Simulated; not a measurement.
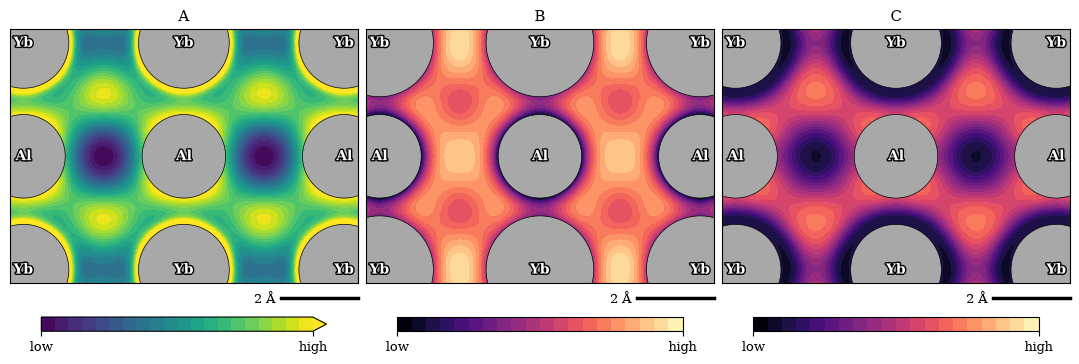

YbAl3: 3 fields on the (101) plane of the conventional cell, with unlabelled colour scales. Grey discs cover the atomic cores.

Space group Pm-3m; a structure from a database of computed crystals, not necessarily the ambient phase; no Hubbard U on the f states and no spin–orbit coupling; the program warned that a starting moment wasn't kept; spin-polarised, but the moments vanished.

These are results of an electronic-structure code, Kohn-Sham DFT of a periodic cell, RPBE with D4, built-in PAW, not measurements.

> The panels show electron localisation function, electrostatic potential energy of an electron and valence pseudo-density in some order. Assign them.

Panel A: valence pseudo-density. Panel B: electrostatic potential energy of an electron (low next to the atoms, rising into the space between them). Panel C: electron localisation function. From the grid: Yb–Al (2.95 Å): ρ at the midpoint is about 0.18 e/Å³; the ELF peaks at about 0.55 in the valence shell of Al, 1.0 Å from its nucleus, and drops to about 0.10 between the two atoms (no localised pair shows between them).

Run time: the RPBE+D4 cell relaxation behind this (4 atoms in its input) took 20 s of wall time on 2 threads of Intel Xeon Platinum 8175M (Skylake/Cascade Lake), with a peak memory of 0.46 GiB. The host was shared with other jobs. The program was a development build.
